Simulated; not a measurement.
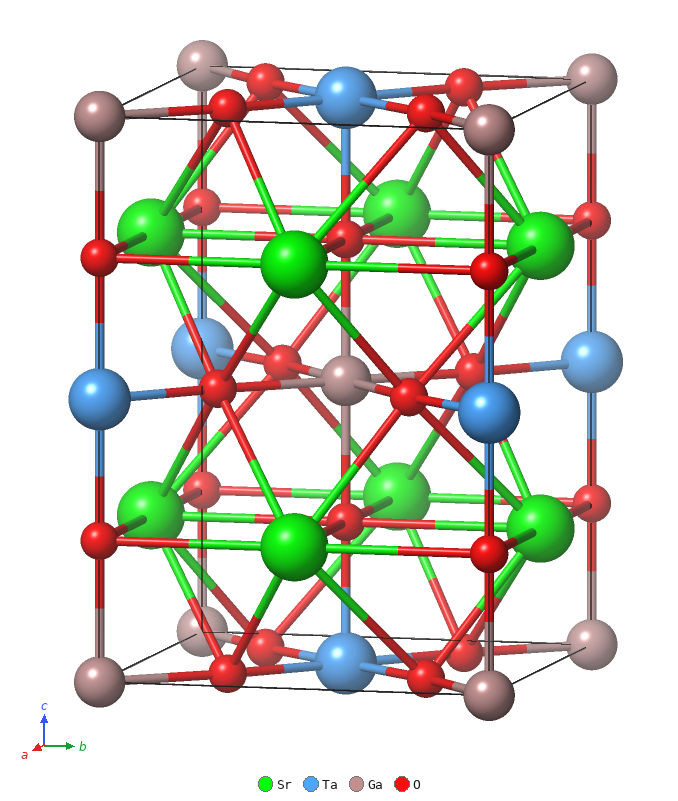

This ball-and-stick model is shown slightly off an axis. Thin lines show the conventional unit cell, with boundary atoms drawn in all their periodic places.

The lattice constants are a = 5.58 Å, b = 5.58 Å, c = 7.89 Å, α = 90.00°, β = 90.00°, γ = 90.00°.

Contacts drawn as bonds: Ga–O up to 2.44 Å, O–Sr up to 3.39 Å, O–Ta up to 2.49 Å (cut-off distances).

The composition is Sr₂TaGaO₆.

### State the lattice type.

Body-centred tetragonal.

### Which space group does it belong to?

I4/m (No. 87), with Sr on 4d, Ta on 2b, Ga on 2a, O on 4e and O on 8h.

### Give the coordination environment of O.

Each O has four Sr, one Ga and one Ta in a distorted octahedral arrangement (about 2.7 to 2.9 Å to Sr, 2.0 Å to Ga, 2.0 Å to Ta).

### What kind of network do the bonds form?

The bonds build a three-dimensional framework.

Starting structure: a measured structure from the Crystallography Open Database. Earlier steps of the study may have refined or changed the cell and positions. A calculation with the program used it as input.

At this level of theory the cell isn't at rest (compressed, at 5 GPa), so its distances can differ from those at equilibrium, the more so the softer the solid.

Run time: a run of the PBE single point behind this (10 atoms in its input) took 7.4 s (wall time) on one thread of Arm Neoverse V1, with a peak memory of 0.42 GiB. The command was `dft run input.yaml --threads 1 --pin off --max-ram 2560MiB --backend cpu --events-out ev --progress --plain --runs-dir out`. The host was shared, so the time is rough. The program was a development build.
